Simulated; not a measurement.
Structure data:

```xyz
2
Lattice="2.9247 0.0000 0.0000 0.0000 2.9247 0.0000 0.0000 0.0000 2.9247" Properties=species:S:1:pos:R:3 pbc="T T T"
Ti    0.0000    0.0000    0.0000
Al    1.4624    1.4624    1.4624
```

Characterise the structure given above.

Answer. The formula is TiAl. The symmetry is that of Pm-3m (No. 221), on a primitive cubic lattice. It belongs to the family called caesium chloride (CsCl, B2) type. With Z = 1, the cell contains 1 Ti, 1 Al. Around each Ti lie eight Al in a cubic arrangement at 2.53 Å. The Al atoms are each bonded to eight Ti in a cubic arrangement at 2.53 Å. Some metal-metal contacts may not be counted. The bonds build a three-dimensional framework.

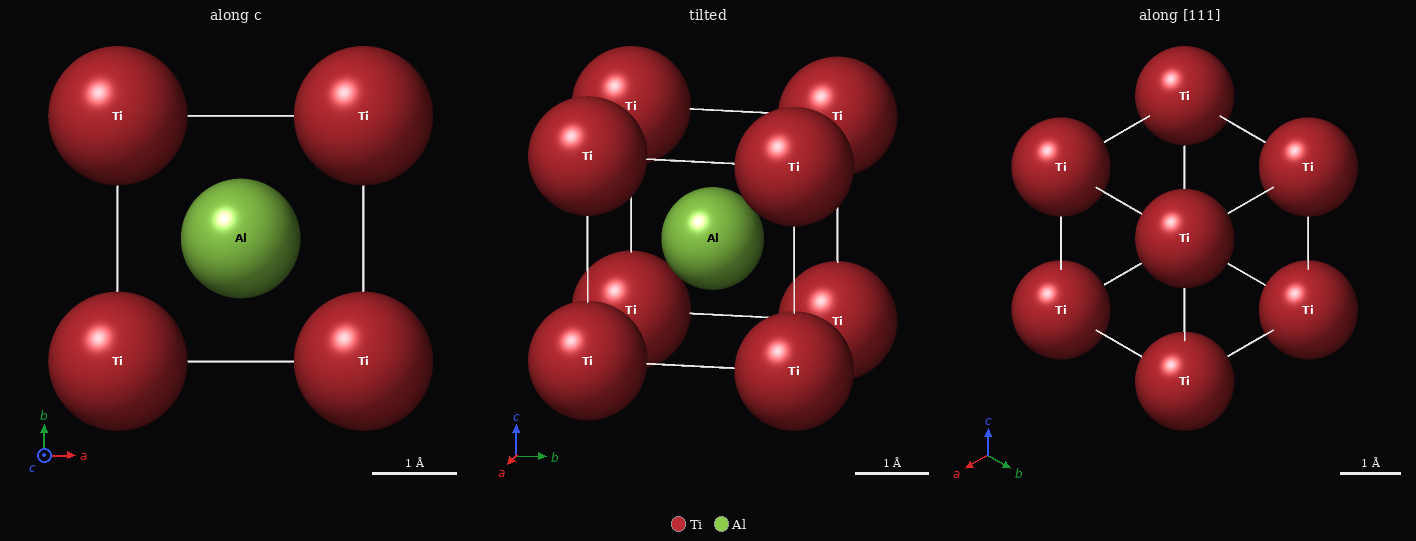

This spheres-only model is shown along the c axis, slightly off an axis and along [111]. The parallelepiped is the conventional unit cell. Colours: titanium red, aluminium green.

Provenance: a structure listed in the Materials Project. The cell was then strained or its atoms displaced on purpose. It went into a calculation with the program.

At this level of theory the cell isn't at rest (compressed, at 47 GPa), so its distances can differ from those at equilibrium, the more so the softer the solid.

Time and hardware: the r2SCAN single point behind this (2 atoms in its input) took 17 s on one thread of Intel Xeon at 2.5 GHz (Skylake/Cascade Lake), with a peak memory of 0.44 GiB. Command: `dft run input.yaml --threads 1 --pin off --max-ram 2560MiB --backend cpu --events-out ev --progress --plain --runs-dir out`. The host was shared with other jobs. The program was a development build.
